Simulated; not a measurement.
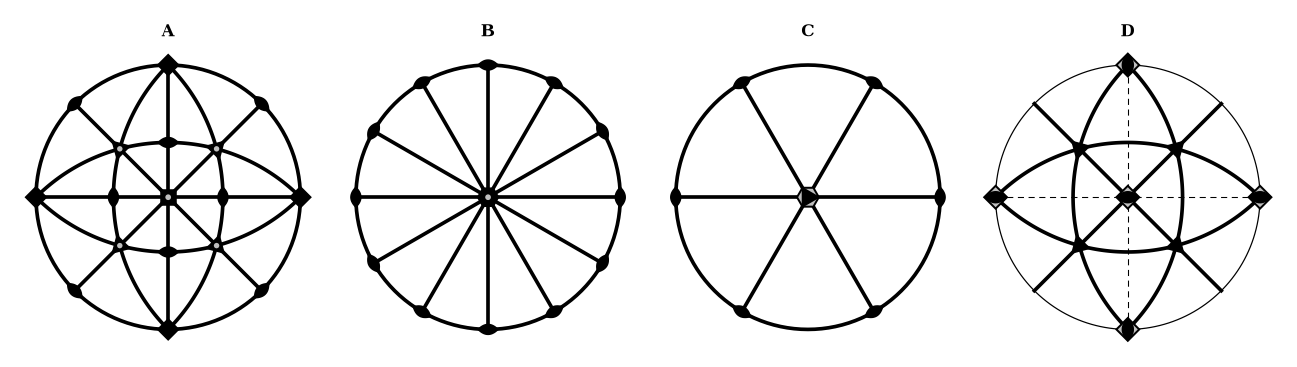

Stereographic projection: heavy lines are mirror planes (a heavy rim: a mirror in the plane of the page); lens, triangle, square and hexagon are 2-, 3-, 4- and 6-fold axes, a lens in an open square is −4, a triangle in an open hexagon −6; thin dashed diameters join the ends of axes that lie in the page; a small open circle marks inversion. Each shows the symmetry elements. The c axis points at the viewer. Computed from the symmetry of the structures below (computed or model cells, partly hypothetical).

### Match each stereogram to its crystal.
1. InP, F-43m, No. 216
2. HfS, P-6m2 (No. 187)
3. Si, P6₃/mmc, No. 194
4. ZrS, Fm-3m, No. 225

A is 4 (point group m-3m); B is 3 (point group 6/mmm); C is 2 (point group -6m2); D is 1 (point group -43m).

Time and hardware: 4 timed runs behind this (inputs of 2 to 4 atoms) needed 8.7 to 92 s of wall time each, on one thread of various AMD EPYC, Arm Neoverse and Intel Xeon processors. The hosts were shared, so the times are rough. The program was a development build.
